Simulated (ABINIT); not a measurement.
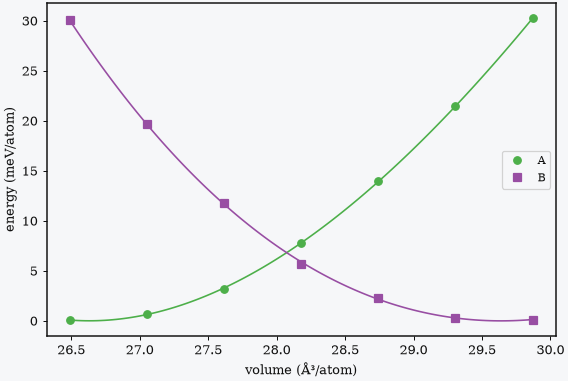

The figure compares two calculations of the energy against volume, each curve from its own zero. The first is for TlCl, space group Pm-3m (No. 221).

The cell holds 2 atoms.

Method: plane-wave DFT, no spin polarisation; energies at scaled volumes of the given cell, shape and fractions fixed, counted from the fit's minimum, third-order Birch-Murnaghan fit (ABINIT 10.8.3). Level: WC.

k mesh 7×7×7; occupations Fermi–Dirac; smearing width 0.05 eV; potentials JTH PAW PBE v2.0; wave cutoff 680.3 eV; program settings ecut fine grid 1278.94 eV.

In the second, the level changes from WC to PBE. The second calculation uses wave cutoff 517.0163 eV.

**Which of A and B is the second calculation, and what did the change do?**

B. The equilibrium volume rises from 26.63 to 29.64 Å³/atom (+11 %) and the bulk modulus falls from 31.2 to 24.4 GPa (−22 %).

For WC, limits of the calculation: pressures at fixed basis lie under the slope of the energies; spin-orbit coupling left out, heavy elements.

For PBE, limits of the calculation: cutoff too low for stress; pressures at fixed basis lie under the slope of the energies; spin-orbit coupling left out, heavy elements; the cutoff is too low for a sound stress, which is left out.

V0 and the bulk modulus come from third-order Birch–Murnaghan fits.

Wall-clock times with 2 atoms in the input: PBE equation of state, 1.9 min on one thread of Intel Xeon at 2.7 GHz; WC equation of state, 1.9 min on one thread of Intel Xeon Platinum 8488C (Sapphire Rapids). Launch command: `abinit run.abi > log 2>&1`. This isn't a like-for-like benchmark. The hosts were shared, so the times are rough.
